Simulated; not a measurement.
# Al2O3 (R-3): further runs, part 2 of 2

Earlier steps stand in the parts before.

## (3) Band structure, LDA

The input, input.yaml:

```yaml
crystal:
  lattice:
    - [2.3988000139, 1.3849478338, 4.4627087]
    - [-2.3988000139, 1.3849478338, 4.4627087]
    - [0.0, -2.7698956675, 4.4627087]
  atoms:
    - { symbol: Al, position: [0.69319815, 0.69319815, 0.69319815] }
    - { symbol: Al, position: [0.30680185, 0.30680185, 0.30680185] }
    - { symbol: Al, position: [0.5, 0.5, 0.5] }
    - { symbol: Al, position: [0.0, 0.0, 0.0] }
    - { symbol: O, position: [0.10797252, 0.39603771, 0.72036147] }
    - { symbol: O, position: [0.27963853, 0.89202748, 0.60396229] }
    - { symbol: O, position: [0.60396229, 0.27963853, 0.89202748] }
    - { symbol: O, position: [0.39603771, 0.72036147, 0.10797252] }
    - { symbol: O, position: [0.72036147, 0.10797252, 0.39603771] }
    - { symbol: O, position: [0.89202748, 0.60396229, 0.27963853] }
hamiltonian:
  xc: lda
  pseudopotentials: { kind: paw }
kpoints:
  mp_grid: { grid: [5, 5, 5] }
  band_path:
    path:
      - [[0.0, 0.0, 0.0], [0.5, 0.0, 0.0], [0.5, 0.2308730922, -0.2308730922]]
      - [[0.7691269078, 0.5, 0.2308730922], [0.5, 0.5, 0.5], [0.0, 0.0, 0.0], [0.3654365461, 0.0, -0.3654365461]]
      - [[0.6345634539, 0.3654365461, 0.0], [0.5, 0.5, 0.0], [0.6345634539, 0.6345634539, 0.2308730922], [0.5, 0.5, 0.5]]
      - [[0.5, 0.0, 0.0], [0.7691269078, 0.3654365461, 0.3654365461]]
    npoints: 10
scf:
  occupations: { method: fermi_dirac, width: 0.05 }
  n_extra_bands: 25
output:
  forces: true
  stress: true
  eigenvalues: true
  fatbands: false
  write_density: true
  write_potential: true
  elf: true
  volumetric_format: npy
```

Potentials or basis: built-in PAW.

On the command line:

```
$ dft run input.yaml --threads 4 --pin off --max-ram 11264MiB --backend cpu --events-out ev --progress --plain --runs-dir out
```

The program printed:

```text
Warning: RAYON_NUM_THREADS=4 ignored (pool sized by the plan → 4); use --threads N
[... 75 lines left out ...]
  k-point 1: bands = ["-12.1640", "-10.0443", "-9.7690", "-9.7417", "-9.4306", "-9.3699", "0.0617", "0.8162", "1.2888", "1.4550", "1.9082", "2.6347", "2.6923", "3.9816", "4.3699", "4.6888", "4.8840", "5.3832", "5.4290", "5.6522", "5.7203", "6.2229", "6.5422", "6.5969", "13.4289", "16.0206", "16.6471", "17.4361", "17.7891", "18.1372", "18.6976", "18.9602", "19.3996", "19.8969", "20.0251", "20.6992", "20.7908", "20.9671", "21.3924", "21.9029", "22.3166", "22.9130", "23.3752", "23.8062", "24.0991", "24.8828", "25.7554", "26.2414", "27.1073"]
  k-point 2: bands = ["-11.6208", "-10.7444", "-9.8924", "-9.7129", "-9.4293", "-9.3637", "0.2588", "0.4558", "1.6645", "1.8029", "2.1903", "2.8618", "3.6361", "3.8416", "4.0953", "4.3290", "4.8823", "5.0821", "5.4124", "5.5032", "5.7286", "5.8561", "6.4082", "6.4494", "14.9654", "15.9632", "16.2034", "16.4281", "17.7801", "18.0703", "18.2540", "18.7582", "19.0249", "19.2137", "19.9873", "20.3157", "20.8795", "21.4227", "21.6391", "21.7526", "22.1968", "22.4326", "23.4166", "23.7753", "24.4550", "24.9023", "25.3805", "26.1607", "27.1247"]
  k-point 22: bands = ["-11.7792", "-10.5132", "-9.9532", "-9.8169", "-9.3901", "-9.3164", "0.5618", "1.0656", "1.7083", "1.9182", "2.6083", "2.6260", "3.0924", "3.5889", "4.0237", "4.1819", "4.5540", "4.9078", "5.3074", "5.4436", "5.5484", "5.7052", "6.2320", "6.4532", "15.1959", "15.4981", "16.9076", "17.4429", "17.8674", "18.3673", "18.4362", "18.9191", "19.3280", "19.4250", "19.6717", "20.7230", "20.8623", "21.3231", "21.4031", "21.7999", "22.4202", "22.5000", "22.7632", "23.1467", "23.5203", "24.2628", "26.3714", "26.5199", "27.8421"]
```

bands.tsv:

```text
# k_distance	band_0	band_1	band_2	band_3	band_4	band_5	band_6	band_7	band_8	band_9	band_10	band_11	band_12	band_13	band_14	band_15	band_16	band_17	band_18	band_19	band_20	band_21	band_22	band_23	band_24	band_25	band_26	band_27	band_28	band_29	band_30	band_31	band_32	band_33	band_34	band_35	band_36	band_37	band_38	band_39	band_40	band_41	band_42	band_43	band_44	band_45	band_46	band_47	band_48
[... 116 lines left out ...]
5.493025	-20.961616	-20.568962	-19.716875	-19.688027	-19.125482	-18.985187	-9.297046	-8.422934	-8.085305	-7.741180	-7.141339	-6.947996	-6.433297	-6.026723	-5.421338	-5.262073	-5.073839	-4.719303	-4.511684	-4.338162	-3.983306	-3.813991	-3.679681	-3.389648	6.248714	6.264207	6.637501	7.022777	7.221826	8.317903	8.638339	8.961015	9.387061	9.485554	10.274294	10.681915	11.023634	11.617251	11.796059	12.271315	12.569390	12.763113	13.179862	13.856571	14.409150	14.918783	16.176412	17.252956	17.879914
```

rho_z.tsv:

```text
# z_ang	rho[e/angstrom^3]
# format = dft-planar-average/11
# lattice	2.398800014	1.384947834	4.462708700
# lattice	-2.398800014	1.384947834	4.462708700
# lattice	0.000000000	-2.769895668	4.462708700
# sites	10
# site	13	0.000000000	0.000000000	9.280624244
# site	13	0.000000000	0.000000000	4.107501856
# site	13	0.000000000	0.000000000	6.694063050
# site	13	0.000000000	0.000000000	0.000000000
# site	8	-0.691010782	-1.297298239	5.464014238
# site	8	-1.468998622	-0.050216228	7.924111862
# site	8	0.777987840	-1.247082011	7.924111862
# site	8	-0.777987840	1.247082011	5.464014238
# site	8	1.468998622	0.050216228	5.464014238
# site	8	0.691010782	1.297298239	7.924111862
0.000000	4.097087e-1
0.145901	4.197782e-1
0.291802	4.446266e-1
0.437703	4.727031e-1
0.583604	4.950380e-1
0.729505	5.101266e-1
[... 28 lines left out ...]
4.960635	4.446266e-1
5.106536	4.197782e-1
```

It took 3.8 s on 4 threads of Arm Neoverse V2, shared host; peak memory 0.48 GiB.

Results:

| Item | Value |
| --- | --- |
| Free energy | -5399.0167 eV |
| Pressure | -3.9 GPa |
| Largest force | 0.070 eV/Å |
| Band gap on the k mesh | 5.98 eV, indirect (least direct gap 6.00 eV) |
| Band gap along the path | 5.98 eV, indirect (least direct gap 6.00 eV) |

Forces on the atoms (eV/Å):
```
Al   0.000  0.000  0.014
Al   0.000  0.000 -0.014
Al   0.000  0.000  0.000
Al   0.000  0.000  0.000
O    0.035  0.038 -0.048
O    0.051 -0.011  0.048
O   -0.016  0.049  0.048
O    0.016 -0.049 -0.048
O   -0.051  0.011 -0.048
O   -0.035 -0.038  0.048
```

Stress tensor (GPa, compression positive):
```
-4.06  0.00  0.00
 0.00 -4.06  0.00
 0.00  0.00 -3.55
```

Levels at the corners of the path, in eV from the valence-band top:
```tsv
point	band 20	band 21	band 22	band 23	band 24	band 25	band 26	band 27	band 28	band 29
Γ	-0.79	-0.79	-0.05	-0.02	-0.02	5.98	8.84	10.65	11.49	11.52
L	-1.00	-1.00	-0.90	-0.23	-0.23	8.96	9.10	9.32	9.51	11.38
B1	-1.06	-0.87	-0.80	-0.53	-0.31	9.01	9.29	9.67	10.08	10.21
B	-1.06	-0.87	-0.80	-0.53	-0.31	9.01	9.29	9.67	10.08	10.21
Z	-1.41	-0.82	-0.82	-0.07	-0.07	8.18	8.21	10.34	11.28	12.17
Γ	-0.79	-0.79	-0.05	-0.02	-0.02	5.98	8.84	10.65	11.49	11.52
X	-1.01	-0.87	-0.73	-0.45	-0.32	8.78	9.29	9.57	9.97	10.26
Q	-1.01	-0.87	-0.73	-0.45	-0.32	8.78	9.29	9.57	9.97	10.26
F	-1.18	-0.89	-0.78	-0.45	-0.40	9.15	9.15	9.80	10.20	10.46
P1	-1.28	-0.93	-0.76	-0.62	-0.33	9.31	9.32	9.70	10.08	10.28
Z	-1.41	-0.82	-0.82	-0.07	-0.07	8.18	8.21	10.34	11.28	12.17
L	-1.00	-1.00	-0.90	-0.23	-0.23	8.96	9.10	9.32	9.51	11.38
P	-1.28	-0.93	-0.76	-0.62	-0.33	9.31	9.32	9.70	10.08	10.28
```

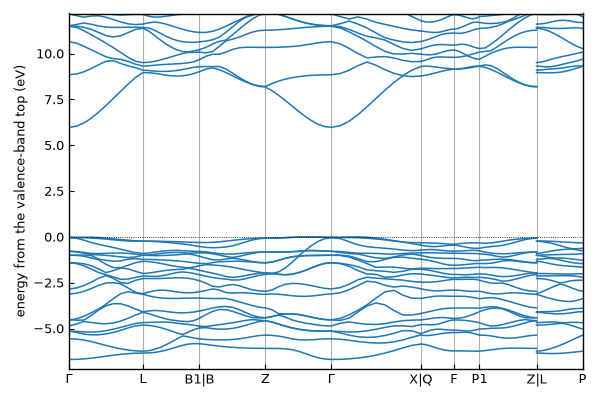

Bands along the path. Deeper bands lie below the picture.

The maps below are laid out on the conventional cell.

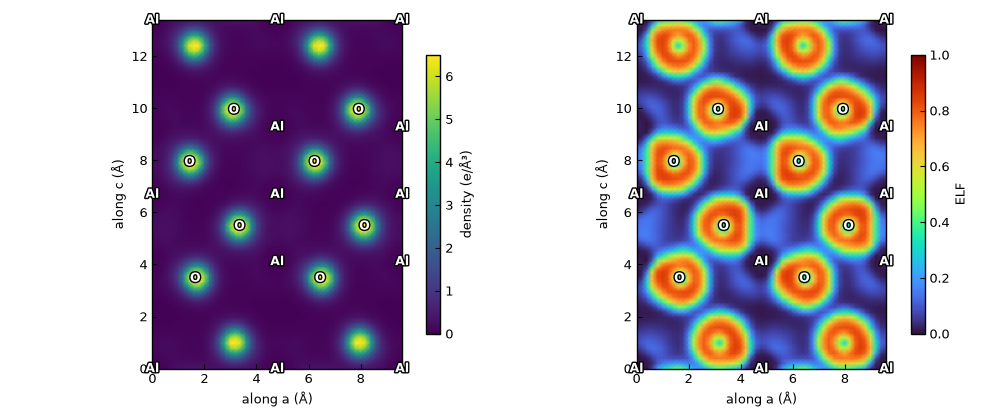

Density (left) and ELF (right) in the ac plane at y = 0.000 (fractional), which holds Al and O. Only atoms in the plane are labelled; the density scale stops at 6.50 e/Å³. Both are smooth pseudo-fields of the valence electrons: close to the nuclei they are not physical.

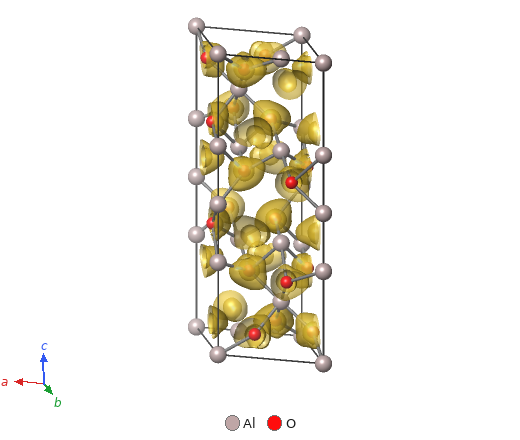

Surface of ELF = 0.77, just under the lower of the main maxima, in one cell; it is cut at the cell's faces.

ELF peaks at 0.86 on the O–Al line, 0.7 Å from O; 0.83 in the shell around O, 0.6 Å from O.

Caveat: the pressure holds a Pulay correction of +1.2 GPa for the finite cutoff; the PAW data sets come from PBE, with cores solved anew for the run's functional, which leaves a small shift of forces and pressure.

## (4) Band structure, PBE

input.yaml, as its differences from that of step 3:

```diff
@@ -17,3 +17,3 @@
 hamiltonian:
-  xc: lda
+  xc: pbe
   pseudopotentials: { kind: paw }
@@ -36,5 +36 @@
   fatbands: false
-  write_density: true
-  write_potential: true
-  elf: true
-  volumetric_format: npy
```

On the command line:

```
$ dft run input.yaml --threads 4 --pin off --max-ram 11264MiB --backend cpu --events-out ev --progress --plain --runs-dir out
```

It took 3.6 s on 4 threads of Arm Neoverse V2, shared host; peak memory 0.46 GiB.

It converged, with:

```yaml
Free_energy: -5568.8911 eV
Pressure: 8.0 GPa
Largest_force: 0.249 eV/Å
Band_gap_on_the_k_mesh: 6.07 eV, indirect (least direct gap 6.09 eV)
Band_gap_along_the_path: 6.06 eV, indirect (least direct gap 6.09 eV)
```

Forces in eV/Å, atoms in the order of the input:
```
Al   0.000  0.000  0.048
Al   0.000  0.000 -0.048
Al   0.000  0.000  0.000
Al   0.000  0.000  0.000
O    0.021 -0.091  0.231
O   -0.068 -0.064 -0.231
O    0.090 -0.027 -0.231
O   -0.090  0.027  0.231
O    0.068  0.064  0.231
O   -0.021  0.091 -0.231
```

Stress tensor (GPa, compression positive):
```
8.10 0.00 0.00
0.00 8.10 0.00
0.00 0.00 7.86
```

Levels at the corners of the path, in eV from the valence-band top:
```
point  band 20  band 21  band 22  band 23  band 24  band 25  band 26  band 27  band 28  band 29
    Γ    -0.78    -0.78    -0.05    -0.02    -0.02     6.06     9.03    10.91    11.73    11.73
    L    -0.99    -0.99    -0.88    -0.23    -0.23     9.15     9.29     9.50     9.73    11.62
   B1    -1.05    -0.86    -0.78    -0.52    -0.30     9.22     9.53     9.86    10.25    10.43
    B    -1.05    -0.86    -0.78    -0.52    -0.30     9.22     9.53     9.86    10.25    10.43
    Z    -1.39    -0.81    -0.81    -0.07    -0.07     8.29     8.39    10.59    11.58    12.41
    Γ    -0.78    -0.78    -0.05    -0.02    -0.02     6.06     9.03    10.91    11.73    11.73
    X    -1.00    -0.86    -0.72    -0.45    -0.32     8.99     9.51     9.75    10.20    10.47
    Q    -1.00    -0.86    -0.72    -0.45    -0.32     8.99     9.51     9.75    10.20    10.47
    F    -1.16    -0.88    -0.76    -0.44    -0.40     9.36     9.39     9.98    10.39    10.73
   P1    -1.26    -0.91    -0.74    -0.61    -0.33     9.53     9.55     9.92    10.27    10.42
    Z    -1.39    -0.81    -0.81    -0.07    -0.07     8.29     8.39    10.59    11.58    12.41
    L    -0.99    -0.99    -0.88    -0.23    -0.23     9.15     9.29     9.50     9.73    11.62
    P    -1.26    -0.91    -0.74    -0.61    -0.33     9.53     9.55     9.92    10.27    10.42
```

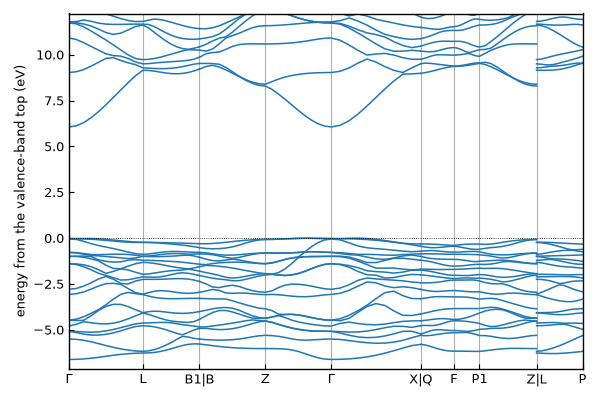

Bands along the path. Deeper bands lie below the picture.

Caveat: the pressure holds a Pulay correction of +0.8 GPa for the finite cutoff.

## (5) The runs side by side

```csv
level,k mesh,gap on the mesh (eV),pressure (GPa),largest force (eV/Å)
BLYP,7 × 7 × 7,6.30,11.6,0.23
LDA,5 × 5 × 5,5.98,-3.9,0.07
PBE,5 × 5 × 5,6.07,8.0,0.25
```

Alike in all rows: task band structure; potentials or basis built-in PAW; no spin polarisation; cell as given; cutoff (eV) 420; smearing fermi-dirac 0.05 eV.

On the cell as given the gap runs from 5.98 eV (LDA) to 6.30 eV (BLYP); the meshes differ, which moves gaps too. The pressure there spans -3.9 GPa (LDA) to 11.6 GPa (BLYP); a positive pressure means that this level wants a larger cell, a negative one a smaller.

Caveats: the PAW data sets come from PBE, with cores solved anew for the run's functional, which leaves a small shift of forces and pressure (some runs).

Total energies depend on the potentials used, so only differences within one code and one set of settings carry meaning.
